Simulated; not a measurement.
# Calculations on Na

**1. Relaxation**

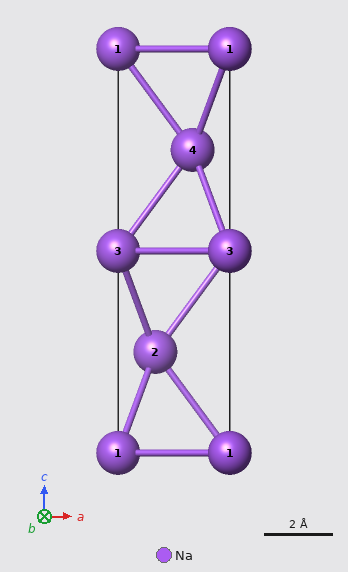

This is the input geometry for a relaxation of a crystal of Na (set up in P6_3/mmc). A ball-and-stick model of the cell of the calculation, seen along the b axis.

Case: biaxial strain in the a-b plane of +2.0 %; c and atoms relaxed.

The calculation used DFT PBE, scalar-relativistic, plane waves, PAW.

The input:
```yaml
crystal:
  lattice:
    - [3.8277921473, 0.0, 0.0]
    - [-1.9138960736, 3.3149652399, 0.0]
    - [0.0, 0.0, 11.9969131578]
  atoms:
    - { symbol: Na, position: [0.0, 0.0, 0.0] }
    - { symbol: Na, position: [0.3333333333, 0.6666666667, 0.25] }
    - { symbol: Na, position: [0.0, 0.0, 0.5] }
    - { symbol: Na, position: [0.6666666667, 0.3333333333, 0.75] }
basis:
  ecutwfc: 420
kpoints:
  mp_grid: { grid: [18, 18, 6] }
hamiltonian:
  xc: pbe
scf:
  occupations: { method: gaussian, width: 0.1 }
output:
  forces: true
  stress: true
  eigenvalues: true
relax:
  adjacent_minimum: "off"
  f_tol: 0.008
  max_steps: 40
  cell: { stress_tol: 0.015, fix: [a, b, gamma] }
```

Launched with:
```bash
dft run input.yaml --threads 1 --pin off --max-ram 2560MiB --backend cpu --events-out ev --progress --plain --runs-dir out
```

What does the optimiser find from here?

After 2 accepted moves (3 points after the start) the energy has fallen by 0.2 meV per atom. All forces vanish by symmetry, so only the cell relaxes. Pressure: −0.19 GPa at the start and −0.26 GPa at the end. At 1 point the geometry stayed and the basis and grid were re-selected for the new cell (energy shift of less than 0.05 meV per atom at most each time). No atom moves by more than 0.005 Å relative to the cell. The volume changes by +1.0 %, with a = b unchanged at 3.828 Å, c 11.997 → 12.118 Å (+1.0 %). Near-neighbour distances that change, for instance: Na1–Na2 3.726 → 3.750 Å. The space group stays P6_3/mmc (No. 194). The run took 66 s on 1 thread of Intel(R) Xeon(R) Platinum 8375C CPU @ 2.90GHz (Ice Lake), with other jobs on the host, peak memory 0.69 GiB.

Step by step:

```csv
step,"E − E(0), meV/atom","pressure, GPa","volume, Å³/atom",note
0,0.00,-0.19,38.057,
1,-0.05,-0.20,38.124,
2,-0.16,-0.26,38.441,
3,-0.17,-0.26,38.441,"same geometry, new basis"
```

The end point in the same view:

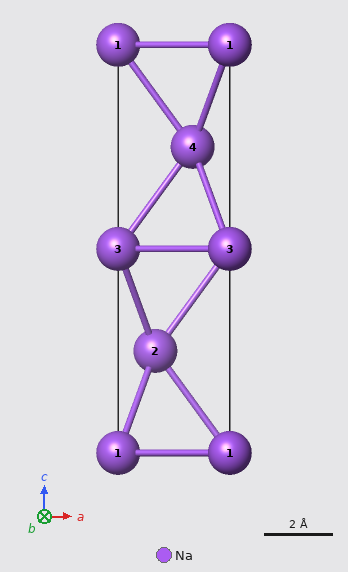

**2. Relaxation**

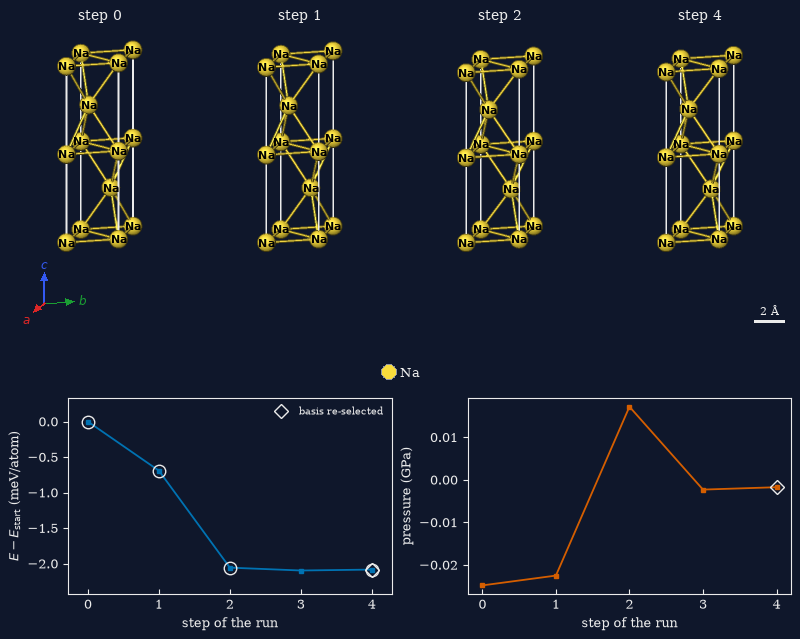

Frames of a relaxation of a crystal of Na (set up in P6_3/mmc), marked on the history of the run. The picture is a ball-and-stick view of the cell of the calculation, seen slightly off an axis.

Computed with an electronic-structure code, DFT PBE, scalar-relativistic, plane waves, PAW. Settings: plane-wave cutoff 420 eV; k-point mesh 12 × 12 × 4; occupations gaussian; smearing width 0.1 eV; no spin polarisation; cell and atoms relaxed; force threshold 0.005 eV/Å; at most 80 steps.

Q: Describe the path.

A: No atom moves by more than 0.005 Å relative to the cell. Cell: a = b 3.700 → 3.753 Å (+1.4 %), c 12.537 → 12.143 Å (−3.1 %). Volume −0.4 %. Near-neighbour distances that change, for instance: Na–Na 3.793 → 3.730 Å, Na–Na 3.700 → 3.753 Å. The space group stays P6_3/mmc (No. 194). After 3 accepted moves (4 points after the start) the energy has fallen by 2.1 meV per atom. All forces vanish by symmetry, so only the cell relaxes. The pressure goes from −0.02 to 0.00 GPa. The SCF was repeated once at an unchanged geometry on a basis and grid sized afresh for the cell, which shifted the energy by less than 0.05 meV per atom at most. Energy changes below include the shifts from bases selected anew. From step 0 to 1: energy −0.7 meV per atom. From step 1 to 2: volume −0.6 %, energy −1.4 meV per atom. From step 2 to 4: volume +0.2 %, energy 0.0 meV per atom.

| step | E − E(0), meV/atom | pressure, GPa | volume, Å³/atom | note |
| --- | --- | --- | --- | --- |
| 0 | 0.00 | -0.02 | 37.168 |  |
| 1 | -0.69 | -0.02 | 37.142 |  |
| 2 | -2.06 | 0.02 | 36.934 |  |
| 3 | -2.10 | 0.00 | 37.024 |  |
| 4 | -2.08 | 0.00 | 37.024 | same geometry, new basis |

**3. A change**

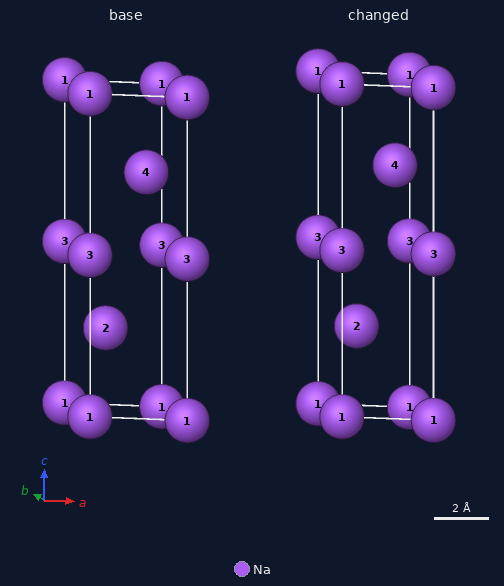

Left: crystalline Na (set up in P6_3/mmc). Right: the same structure after one change, at the same scale. The picture is a spheres-only view of the cell of the calculation, seen slightly off an axis.

Level of theory: DFT PBE, scalar-relativistic, plane waves, PAW. Set-up: plane-wave cutoff 420 eV; k-point mesh 18 × 18 × 6; occupations gaussian; smearing width 0.1 eV; no spin polarisation.

What was changed?

Biaxial strain in the a–b plane, −6.0 %, is applied. The c axis and the atoms are relaxed.

What does the change do?

Energy change: +15.6 meV per atom. Pressure: 0.0 GPa before, 0.9 GPa after. The principal stresses (compression positive) are 0.0 GPa along c and 1.4 GPa across it. Cell: a = b 3.753 → 3.528 Å (−6.0 %), c 12.143 → 12.504 Å (+3.0 %). Volume −9.0 %. The atoms keep their places relative to the cell (all moves are under 0.005 Å). Some distances before and after: Na–Na 3.753 → 3.528 Å. The space group stays P6_3/mmc (No. 194).

**4. Series**

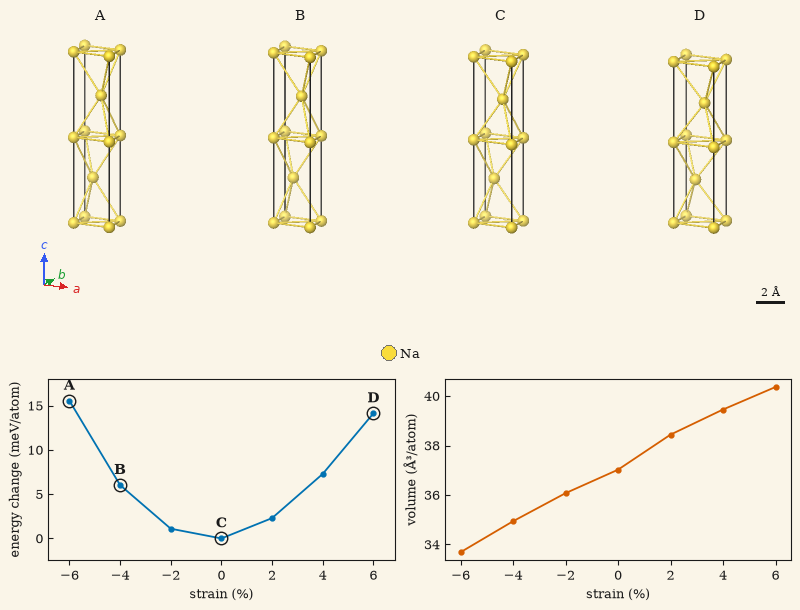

Members of a series of calculations on a crystal of Na (set up in P6_3/mmc), marked on the first curve. The picture is a ball-and-stick view of the cell of the calculation, seen slightly off an axis.

Level of theory: DFT PBE, scalar-relativistic, plane waves, PAW. (plane-wave cutoff 420 eV; k-point mesh 18 × 18 × 6; occupations gaussian; smearing width 0.1 eV; no spin polarisation)

### Describe the series.

Biaxial strain in the a–b plane, c and atoms relaxed. A (strain −6.0 %): energy change 15.6 meV/atom, volume 33.69 Å³ per atom. B (strain −4.0 %): energy change 6.0 meV/atom, volume 34.94 Å³ per atom. C (strain 0.0 %): energy change 0.0 meV/atom, volume 37.02 Å³ per atom. D (strain 6.0 %): energy change 14.1 meV/atom, volume 40.37 Å³ per atom. The rest compares A with D. The drawn cell changes as follows: a = b 3.528 → 3.978 Å (+12.8 %), c 12.504 → 11.783 Å (−5.8 %); the volume changes by +19.8 %. Near-neighbour distances before and after: Na–Na 3.528 → 3.978 Å, Na–Na 3.731 → 3.735 Å.
